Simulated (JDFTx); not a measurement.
Run report: I, geometry relaxation (part 2 of 2)

I (Fmmm, 1 atom in the cell); Kohn-Sham DFT of a periodic cell, LDA, PseudoDojo-SR-LDA-0.4.1-standard, no spin polarisation (JDFTx 1.7.0 (patched build)); cutoff 952.4 eV, 9×9×9 k-mesh, fermi-dirac of 0.05 eV. The structure derives from a Materials Project entry.

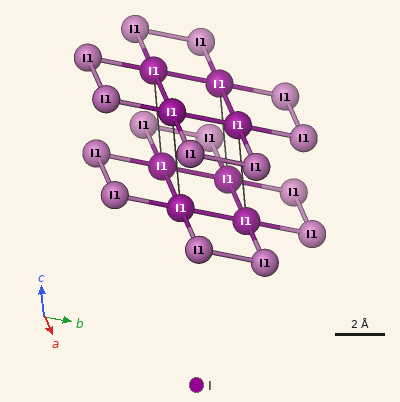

Fig. 1: The geometry at step 5 of the log (ball-and-stick view of the reduced cell, seen at an oblique angle; neighbours outside the cell are drawn fainter; atoms are numbered from 1 in the order of the input).

Log, continued
```
# Stress tensor in Cartesian coordinates [Eh/a0^3]:
[  4.07986e-07            0            0  ]
[            0 -8.92051e-07            0  ]
[            0            0   3.2088e-05  ]

# Ionic positions in lattice coordinates:
ion I   0.000000000000000   0.000000000000000   0.000000000000000 1

# Forces in Cartesian coordinates:
force I  -0.000000000000000   0.000000000000000  -0.000000000000000 1

# Energy components:
   Eewald =      -10.8935672238761061
       EH =        1.0729035521297288
     Eloc =       -4.3969533431554808
      Enl =        2.0122870687292482
      Exc =       -3.9590248033619289
 Exc_core =        1.2892939844557703
       KE =        3.1527042954498290
-------------------------------------
     Etot =      -11.7223564696289380
       TS =        0.0001578588478362
-------------------------------------
        F =      -11.7225143284767750

LatticeMinimize: Iter:   4  F: -11.722514328476775  |grad|_K:  1.251e-03  alpha:  1.000e+00  linmin: -9.987e-01

#--- Lowdin population analysis ---
# oxidation-state I +0.039

-------- Electronic minimization -----------
Will mix electronic density at each iteration.
	FillingsUpdate:  mu: +0.168414253  nElectrons: 7.000000
	FillingsUpdate:  mu: +0.201785517  nElectrons: 7.000000
SCF: Cycle:  0   F: -11.722738003195719   dF: -7.949e-04   |Residual|: 3.767e-03   |deigs|: 2.766e-03
	FillingsUpdate:  mu: +0.201159095  nElectrons: 7.000000
SCF: Cycle:  1   F: -11.722747275624556   dF: -9.272e-06   |Residual|: 2.211e-03   |deigs|: 6.083e-04
	FillingsUpdate:  mu: +0.200303704  nElectrons: 7.000000
SCF: Cycle:  2   F: -11.722751503949327   dF: -4.228e-06   |Residual|: 4.032e-04   |deigs|: 6.236e-04
	FillingsUpdate:  mu: +0.200343631  nElectrons: 7.000000
SCF: Cycle:  3   F: -11.722751598873117   dF: -9.492e-08   |Residual|: 1.336e-04   |deigs|: 1.312e-04
	FillingsUpdate:  mu: +0.200276089  nElectrons: 7.000000
SCF: Cycle:  4   F: -11.722751641023780   dF: -4.215e-08   |Residual|: 4.900e-05   |deigs|: 1.513e-04
	FillingsUpdate:  mu: +0.200292772  nElectrons: 7.000000
SCF: Cycle:  5   F: -11.722751645950325   dF: -4.927e-09   |Residual|: 7.834e-06   |deigs|: 8.191e-05
	FillingsUpdate:  mu: +0.200291524  nElectrons: 7.000000
SCF: Cycle:  6   F: -11.722751646766273   dF: -8.159e-10   |Residual|: 1.838e-06   |deigs|: 5.139e-05
	FillingsUpdate:  mu: +0.200291534  nElectrons: 7.000000
SCF: Cycle:  7   F: -11.722751646983550   dF: -2.173e-10   |Residual|: 1.045e-06   |deigs|: 4.270e-05
SCF: Converged (|Delta E|<1.000000e-09 for 2 iters).

Setting wave functions to eigenvectors of Hamiltonian
# Lattice vectors:
R =
[            0      4.04296      4.04296  ]
[      4.36372            0      4.36372  ]
[      6.61987      6.61987            0  ]
unit cell volume = 233.58

# Strain tensor in Cartesian coordinates:
[   -0.0240875            0            0  ]
[            0   -0.0238492            0  ]
[            0            0    -0.104034  ]

# Stress tensor in Cartesian coordinates [Eh/a0^3]:
[ -1.17901e-05            0            0  ]
[            0  2.88748e-06            0  ]
[            0            0 -1.53478e-05  ]

# Ionic positions in lattice coordinates:
ion I   0.000000000000000   0.000000000000000   0.000000000000000 1

# Forces in Cartesian coordinates:
force I   0.000000000000000  -0.000000000000000  -0.000000000000000 1

# Energy components:
   Eewald =      -11.3050920987362051
       EH =        0.8750759012852868
     Eloc =       -3.7911264489537890
      Enl =        2.0130699168640609
      Exc =       -3.9665451221587125
 Exc_core =        1.2892942581215698
       KE =        3.1627477812010381
-------------------------------------
     Etot =      -11.7225758123767516
       TS =        0.0001758346067981
-------------------------------------
        F =      -11.7227516469835500

LatticeMinimize: Iter:   5  F: -11.722751646983550  |grad|_K:  7.040e-04  alpha:  1.000e+00  linmin:  7.962e-01

#--- Lowdin population analysis ---
# oxidation-state I +0.043

-------- Electronic minimization -----------
Will mix electronic density at each iteration.
	FillingsUpdate:  mu: +0.200291534  nElectrons: 7.000000
	FillingsUpdate:  mu: +0.184604504  nElectrons: 7.000000
SCF: Cycle:  0   F: -11.722775544583422   dF: -1.413e-04   |Residual|: 1.288e-03   |deigs|: 2.768e-04
	FillingsUpdate:  mu: +0.184796187  nElectrons: 7.000000
SCF: Cycle:  1   F: -11.722776649464372   dF: -1.105e-06   |Residual|: 6.110e-04   |deigs|: 1.178e-04
	FillingsUpdate:  mu: +0.184987215  nElectrons: 7.000000
[... 3 further cycles ...]
SCF: Cycle:  5   F: -11.722777025060280   dF: -7.280e-10   |Residual|: 3.913e-06   |deigs|: 8.471e-06
	FillingsUpdate:  mu: +0.185035059  nElectrons: 7.000000
SCF: Cycle:  6   F: -11.722777025181770   dF: -1.215e-10   |Residual|: 1.383e-06   |deigs|: 6.551e-06
SCF: Converged (|Delta E|<1.000000e-09 for 2 iters).

Setting wave functions to eigenvectors of Hamiltonian
# Lattice vectors:
R =
[            0      4.10908      4.10908  ]
[      4.34481            0      4.34481  ]
[      6.76151      6.76151            0  ]
unit cell volume = 241.429

# Strain tensor in Cartesian coordinates:
[  -0.00812628            0            0  ]
[            0   -0.0280792            0  ]
[            0            0    -0.084864  ]

# Stress tensor in Cartesian coordinates [Eh/a0^3]:
[  1.87971e-05            0            0  ]
[            0  2.61931e-05            0  ]
[            0            0  4.52822e-06  ]

# Ionic positions in lattice coordinates:
ion I   0.000000000000000   0.000000000000000   0.000000000000000 1

# Forces in Cartesian coordinates:
force I   0.000000000000000  -0.000000000000000   0.000000000000000 1

# Energy components:
   Eewald =      -11.1604611190852392
       EH =        0.9321500901179155
     Eloc =       -3.9875617319928880
      Enl =        2.0112402393876074
      Exc =       -3.9607236770177932
 Exc_core =        1.2892935540414836
       KE =        3.1534623557596833
-------------------------------------
     Etot =      -11.7226002887892307
       TS =        0.0001767363925393
-------------------------------------
        F =      -11.7227770251817702

LatticeMinimize: Iter:   6  F: -11.722777025181770  |grad|_K:  1.211e-03  alpha:  1.000e+00  linmin:  3.275e-01

#--- Lowdin population analysis ---
# oxidation-state I +0.040

-------- Electronic minimization -----------
Will mix electronic density at each iteration.
	FillingsUpdate:  mu: +0.185035059  nElectrons: 7.000000
	FillingsUpdate:  mu: +0.195933654  nElectrons: 7.000000
SCF: Cycle:  0   F: -11.722779350285537   dF: -3.211e-05   |Residual|: 6.788e-04   |deigs|: 5.678e-05
	FillingsUpdate:  mu: +0.195900767  nElectrons: 7.000000
SCF: Cycle:  1   F: -11.722779717955527   dF: -3.677e-07   |Residual|: 3.436e-04   |deigs|: 4.536e-05
	FillingsUpdate:  mu: +0.195875600  nElectrons: 7.000000
[... 3 further cycles ...]
SCF: Cycle:  5   F: -11.722779834678525   dF: -3.243e-10   |Residual|: 3.168e-06   |deigs|: 5.714e-06
	FillingsUpdate:  mu: +0.195885750  nElectrons: 7.000000
SCF: Cycle:  6   F: -11.722779834757645   dF: -7.912e-11   |Residual|: 8.352e-07   |deigs|: 6.648e-06
SCF: Converged (|Delta E|<1.000000e-09 for 2 iters).

Setting wave functions to eigenvectors of Hamiltonian
# Lattice vectors:
R =
[            0      4.07928      4.07928  ]
[      4.29933            0      4.29933  ]
[      6.74629      6.74629            0  ]
unit cell volume = 236.635

# Strain tensor in Cartesian coordinates:
[   -0.0153202            0            0  ]
[            0   -0.0382537            0  ]
[            0            0   -0.0869234  ]

# Stress tensor in Cartesian coordinates [Eh/a0^3]:
[ -2.39486e-05            0            0  ]
[            0 -2.38003e-05            0  ]
[            0            0  2.50708e-06  ]

# Ionic positions in lattice coordinates:
ion I   0.000000000000000   0.000000000000000   0.000000000000000 1

# Forces in Cartesian coordinates:
force I   0.000000000000000  -0.000000000000000   0.000000000000000 1

# Energy components:
   Eewald =      -11.2261875476050026
       EH =        0.9165752325477184
     Eloc =       -3.9133484486411216
      Enl =        2.0139943530797462
      Exc =       -3.9667019536606212
 Exc_core =        1.2892946431230170
       KE =        3.1637588433977819
-------------------------------------
     Etot =      -11.7226148777584829
       TS =        0.0001649569991620
-------------------------------------
        F =      -11.7227798347576453

LatticeMinimize: Iter:   7  F: -11.722779834757645  |grad|_K:  1.234e-03  alpha:  1.000e+00  linmin:  9.528e-01

#--- Lowdin population analysis ---
# oxidation-state I +0.043

-------- Electronic minimization -----------
Will mix electronic density at each iteration.
	FillingsUpdate:  mu: +0.195885750  nElectrons: 7.000000
	FillingsUpdate:  mu: +0.191443999  nElectrons: 7.000000
SCF: Cycle:  0   F: -11.722805265029077   dF: -7.032e-06   |Residual|: 3.557e-04   |deigs|: 2.039e-05
	FillingsUpdate:  mu: +0.191445048  nElectrons: 7.000000
SCF: Cycle:  1   F: -11.722805467477132   dF: -2.024e-07   |Residual|: 1.857e-04   |deigs|: 2.014e-05
	FillingsUpdate:  mu: +0.191441975  nElectrons: 7.000000
[... 3 further cycles ...]
SCF: Cycle:  5   F: -11.722805525070662   dF: -1.355e-10   |Residual|: 1.238e-06   |deigs|: 1.611e-05
	FillingsUpdate:  mu: +0.191433707  nElectrons: 7.000000
SCF: Cycle:  6   F: -11.722805525111362   dF: -4.070e-11   |Residual|: 2.111e-07   |deigs|: 1.784e-05
SCF: Converged (|Delta E|<1.000000e-09 for 2 iters).

Setting wave functions to eigenvectors of Hamiltonian
# Lattice vectors:
R =
[            0       4.0966       4.0966  ]
[      4.31721            0      4.31721  ]
[      6.74139      6.74139            0  ]
unit cell volume = 238.454

# Strain tensor in Cartesian coordinates:
[   -0.0111385            0            0  ]
[            0   -0.0342551            0  ]
[            0            0   -0.0875871  ]

# Stress tensor in Cartesian coordinates [Eh/a0^3]:
[ -3.47392e-06            0            0  ]
[            0   5.6196e-08            0  ]
[            0            0  2.35944e-06  ]

# Ionic positions in lattice coordinates:
ion I   0.000000000000000   0.000000000000000   0.000000000000000 1

# Forces in Cartesian coordinates:
force I  -0.000000000000000   0.000000000000000   0.000000000000000 1

# Energy components:
   Eewald =      -11.2041875008704430
       EH =        0.9197082026186713
     Eloc =       -3.9352111620115275
      Enl =        2.0127035388297236
      Exc =       -3.9640556358260088
 Exc_core =        1.2892941280364560
       KE =        3.1591146905525891
-------------------------------------
     Etot =      -11.7226337386705382
       TS =        0.0001717864408228
-------------------------------------
        F =      -11.7228055251113616

LatticeMinimize: Iter:   8  F: -11.722805525111362  |grad|_K:  1.543e-04  alpha:  1.000e+00  linmin: -6.456e-01

#--- Lowdin population analysis ---
# oxidation-state I +0.042

-------- Electronic minimization -----------
Will mix electronic density at each iteration.
	FillingsUpdate:  mu: +0.191433707  nElectrons: 7.000000
	FillingsUpdate:  mu: +0.191371196  nElectrons: 7.000000
SCF: Cycle:  0   F: -11.722806285722140   dF: -1.886e-07   |Residual|: 5.745e-05   |deigs|: 2.267e-05
	FillingsUpdate:  mu: +0.191367041  nElectrons: 7.000000
SCF: Cycle:  1   F: -11.722806304011145   dF: -1.829e-08   |Residual|: 3.069e-05   |deigs|: 2.449e-05
	FillingsUpdate:  mu: +0.191362062  nElectrons: 7.000000
SCF: Cycle:  2   F: -11.722806305628788   dF: -1.618e-09   |Residual|: 9.011e-06   |deigs|: 2.538e-05
	FillingsUpdate:  mu: +0.191360208  nElectrons: 7.000000
SCF: Cycle:  3   F: -11.722806305854006   dF: -2.252e-10   |Residual|: 3.557e-06   |deigs|: 2.785e-05
	FillingsUpdate:  mu: +0.191359263  nElectrons: 7.000000
SCF: Cycle:  4   F: -11.722806305898034   dF: -4.403e-11   |Residual|: 7.327e-07   |deigs|: 3.251e-05
SCF: Converged (|Delta E|<1.000000e-09 for 2 iters).

Setting wave functions to eigenvectors of Hamiltonian
# Lattice vectors:
R =
[            0      4.09918      4.09918  ]
[      4.31704            0      4.31704  ]
[      6.73686      6.73686            0  ]
unit cell volume = 238.435

# Strain tensor in Cartesian coordinates:
[   -0.0105152            0            0  ]
[            0   -0.0342925            0  ]
[            0            0   -0.0881996  ]

# Stress tensor in Cartesian coordinates [Eh/a0^3]:
[ -2.20132e-06            0            0  ]
[            0  1.50652e-06            0  ]
[            0            0  1.97973e-06  ]

# Ionic positions in lattice coordinates:
ion I   0.000000000000000   0.000000000000000   0.000000000000000 1

# Forces in Cartesian coordinates:
force I  -0.000000000000000   0.000000000000000   0.000000000000000 1

# Energy components:
   Eewald =      -11.2057364710420302
       EH =        0.9185129756284267
     Eloc =       -3.9322842139943059
      Enl =        2.0126275842749450
      Exc =       -3.9639408321004601
 Exc_core =        1.2892940965173298
       KE =        3.1588933668027810
-------------------------------------
     Etot =      -11.7226334939133139
       TS =        0.0001728119847205
-------------------------------------
        F =      -11.7228063058980343

LatticeMinimize: Iter:   9  F: -11.722806305898034  |grad|_K:  1.220e-04  alpha:  1.000e+00  linmin: -9.063e-01

#--- Lowdin population analysis ---
# oxidation-state I +0.042

-------- Electronic minimization -----------
Will mix electronic density at each iteration.
	FillingsUpdate:  mu: +0.191359263  nElectrons: 7.000000
	FillingsUpdate:  mu: +0.191551124  nElectrons: 7.000000
SCF: Cycle:  0   F: -11.722807035251284   dF: -2.423e-07   |Residual|: 6.417e-05   |deigs|: 2.748e-05
	FillingsUpdate:  mu: +0.191546587  nElectrons: 7.000000
SCF: Cycle:  1   F: -11.722807054878249   dF: -1.963e-08   |Residual|: 2.717e-05   |deigs|: 2.475e-05
	FillingsUpdate:  mu: +0.191541728  nElectrons: 7.000000
SCF: Cycle:  2   F: -11.722807056347609   dF: -1.469e-09   |Residual|: 8.968e-06   |deigs|: 2.666e-05
	FillingsUpdate:  mu: +0.191539385  nElectrons: 7.000000
SCF: Cycle:  3   F: -11.722807056551105   dF: -2.035e-10   |Residual|: 3.194e-06   |deigs|: 2.986e-05
	FillingsUpdate:  mu: +0.191538616  nElectrons: 7.000000
SCF: Cycle:  4   F: -11.722807056586763   dF: -3.566e-11   |Residual|: 7.258e-07   |deigs|: 4.012e-05
SCF: Converged (|Delta E|<1.000000e-09 for 2 iters).

Setting wave functions to eigenvectors of Hamiltonian
# Lattice vectors:
R =
[            0      4.10157      4.10157  ]
[      4.31522            0      4.31522  ]
[      6.73205      6.73205            0  ]
unit cell volume = 238.303

# Strain tensor in Cartesian coordinates:
[  -0.00993921            0            0  ]
[            0    -0.034699            0  ]
[            0            0   -0.0888506  ]

# Stress tensor in Cartesian coordinates [Eh/a0^3]:
[ -1.97617e-06            0            0  ]
[            0  1.65349e-06            0  ]
[            0            0  1.58048e-06  ]

# Ionic positions in lattice coordinates:
ion I   0.000000000000000   0.000000000000000   0.000000000000000 1

# Forces in Cartesian coordinates:
force I   0.000000000000000  -0.000000000000000   0.000000000000000 1

# Energy components:
   Eewald =      -11.2088023256358031
       EH =        0.9169831981798029
     Eloc =       -3.9276825136501961
      Enl =        2.0126211258996483
      Exc =       -3.9639721651438014
 Exc_core =        1.2892940920275975
       KE =        3.1589252587256307
-------------------------------------
     Etot =      -11.7226333295971177
       TS =        0.0001737269896462
-------------------------------------
        F =      -11.7228070565867633

LatticeMinimize: Iter:  10  F: -11.722807056586763  |grad|_K:  1.110e-04  alpha:  1.000e+00  linmin: -9.717e-01
LatticeMinimize: Converged (|Delta F|<1.000000e-06 for 2 iters).

#--- Lowdin population analysis ---
# oxidation-state I +0.042

Dumping 'run.eigStats' ...
	eMin: -0.342240 at state 0 ( [ +0.000000 +0.000000 +0.000000 ] spin 0 )
	HOMO: +0.191389 at state 46 ( [ +0.111111 +0.222222 -0.111111 ] spin 0 )
	mu  : +0.191539
	LUMO: +0.191861 at state 111 ( [ +0.333333 +0.444444 -0.222222 ] spin 0 )
	eMax: +0.816509 at state 123 ( [ +0.444444 +0.444444 +0.000000 ] spin 0 )
	HOMO-LUMO gap: +0.000472
	Optical gap  : +0.004566 at state 25 ( [ +0.111111 +0.000000 +0.111111 ] spin 0 )
Done!
```

Trajectory as extended XYZ (Å, eV, eV/Å), 11 frames, from step=0 to step=10
```
1
Lattice="0.0000 2.3656 3.9098 2.1922 0.0000 3.9098 2.1922 2.3656 0.0000" Properties=species:S:1:pos:R:3:forces:R:3 step=0 energy=-318.96026
I     0.0000    0.0000    0.0000    0.0000   0.0000   0.0000
1
Lattice="0.0000 2.3544 3.9032 2.1834 0.0000 3.9032 2.1834 2.3544 0.0000" Properties=species:S:1:pos:R:3:forces:R:3 step=1 energy=-318.96660
I     0.0000    0.0000    0.0000    0.0000   0.0000   0.0000
1
Lattice="0.0000 2.3010 3.8641 2.1405 0.0000 3.8641 2.1405 2.3010 0.0000" Properties=species:S:1:pos:R:3:forces:R:3 step=2 energy=-318.98110
I     0.0000    0.0000    0.0000    0.0000   0.0000   0.0000
1
Lattice="0.0000 2.3076 3.8319 2.1438 0.0000 3.8319 2.1438 2.3076 0.0000" Properties=species:S:1:pos:R:3:forces:R:3 step=3 energy=-318.98340
I     0.0000    0.0000    0.0000    0.0000   0.0000   0.0000
1
Lattice="0.0000 2.3079 3.7918 2.1424 0.0000 3.7918 2.1424 2.3079 0.0000" Properties=species:S:1:pos:R:3:forces:R:3 step=4 energy=-318.98587
I     0.0000    0.0000    0.0000    0.0000   0.0000   0.0000
1
Lattice="0.0000 2.3092 3.5031 2.1394 0.0000 3.5031 2.1394 2.3092 0.0000" Properties=species:S:1:pos:R:3:forces:R:3 step=5 energy=-318.99232
I     0.0000    0.0000    0.0000    0.0000   0.0000   0.0000
1
Lattice="0.0000 2.2992 3.5780 2.1744 0.0000 3.5780 2.1744 2.2992 0.0000" Properties=species:S:1:pos:R:3:forces:R:3 step=6 energy=-318.99301
I     0.0000    0.0000    0.0000    0.0000   0.0000   0.0000
1
Lattice="0.0000 2.2751 3.5700 2.1587 0.0000 3.5700 2.1587 2.2751 0.0000" Properties=species:S:1:pos:R:3:forces:R:3 step=7 energy=-318.99309
I     0.0000    0.0000    0.0000    0.0000   0.0000   0.0000
1
Lattice="0.0000 2.2846 3.5674 2.1678 0.0000 3.5674 2.1678 2.2846 0.0000" Properties=species:S:1:pos:R:3:forces:R:3 step=8 energy=-318.99379
I     0.0000    0.0000    0.0000    0.0000   0.0000   0.0000
1
Lattice="0.0000 2.2845 3.5650 2.1692 0.0000 3.5650 2.1692 2.2845 0.0000" Properties=species:S:1:pos:R:3:forces:R:3 step=9 energy=-318.99381
I     0.0000    0.0000    0.0000    0.0000   0.0000   0.0000
1
Lattice="0.0000 2.2835 3.5624 2.1705 0.0000 3.5624 2.1705 2.2835 0.0000" Properties=species:S:1:pos:R:3:forces:R:3 step=10 energy=-318.99383
I     0.0000    0.0000    0.0000    0.0000   0.0000   0.0000
```

This output came from the following input.

Input file
```
lattice \
    0.0000000000     4.1427435300     4.1427435300 \
    4.4703369572     0.0000000000     4.4703369572 \
    7.3885270413     7.3885270413     0.0000000000
coords-type Lattice
ion I      0.0000000000     0.0000000000     0.0000000000 1

ion-species pseudo/I.upf
elec-cutoff 35
elec-ex-corr lda-PW
kpoint-folding 9 9 9
elec-smearing Fermi 0.0018374661
elec-n-bands 9
electronic-SCF nIterations 100 energyDiffThreshold 1e-09
electronic-minimize nIterations 30 energyDiffThreshold 1e-7
forces-output-coords Cartesian
lattice-minimize nIterations 40 energyDiffThreshold 1e-6

dump-name run.$VAR
dump End Ecomponents EigStats BandEigs Kpoints Forces Stress
```

Command:
```bash
jdftx -c 1 -i I.in -o I.out
```

Results in brief

| quantity | value |
| --- | --- |
| outcome | converged |
| space group (tolerance 0.01 Å) | Fmmm (69) |
| electrons treated | 7 |
| free energy | −318.9938 eV |
| Fermi energy | 5.212 eV |
| gap on the k-point mesh | none (metallic) |
| pressure | −0.01 GPa |
| final volume | 35.31 Å³ |
| largest force (length of the vector) at the end | under 0.001 eV/Å |
| final cell | a = 4.231 Å, b = 4.172 Å, c = 3.150 Å, α = 68.99°, β = 66.97°, γ = 44.03° |
| hardware | 1 thread of Arm Neoverse V2, 24 GiB of memory available, shared host |

Notes

The cell holds an odd number of electrons but the run has no spin polarisation.
